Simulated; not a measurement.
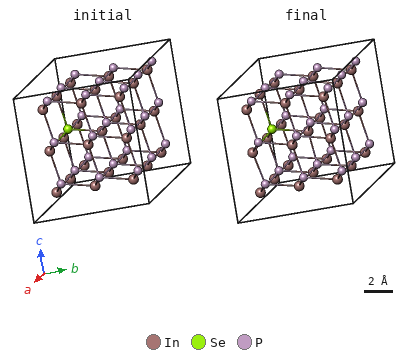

The structure of a defect cell of composition In27P26Se (cell charge +1) before (left) and after (right) a relaxation, at one scale.

A ball-and-stick model of the cell of the calculation (origin shifted), seen slightly off an axis.

All numbers below come from DFT, PBE, plane-wave PAW, default files, scalar-relativistic, frozen cores. (plane-wave cutoff 420 eV; k-point mesh 3 × 3 × 3; occupations fermi dirac; smearing width 0.01 eV; no spin polarisation; potentials kind: paw, frozen_core: stored; atoms relaxed in a fixed cell; force threshold 0.02 eV/Å; at most 50 steps)

What changed between the two?

Answer. The largest moves, 0.16 Å, are those of In atoms. Largest moves by element: In 0.16 Å, P 0.03 Å. Se stays in place. The lattice vectors keep their values. Near-neighbour distances that change, for instance: In–Se 2.541 → 2.705 Å, In–P 2.541 → 2.517 Å, In–P 2.541 → 2.545 Å. Bond angles that change, for instance: In–P–In 109.5° → 105.0°, Se–In–P 109.5° → 105.8°, P–In–P 109.5° → 112.9°. The energy falls by 0.527 eV per cell of the calculation in 3 geometry steps. The largest force component goes from 0.97 to 0.0078 eV/Å. Cost: 110 s on 4 threads of Intel(R) Xeon(R) 6975P-C (Granite Rapids) (shared host), peak memory 5.7 GiB.

Limits of the set-up: the cell is charged, on a uniform background, and energies carry no finite-size correction.
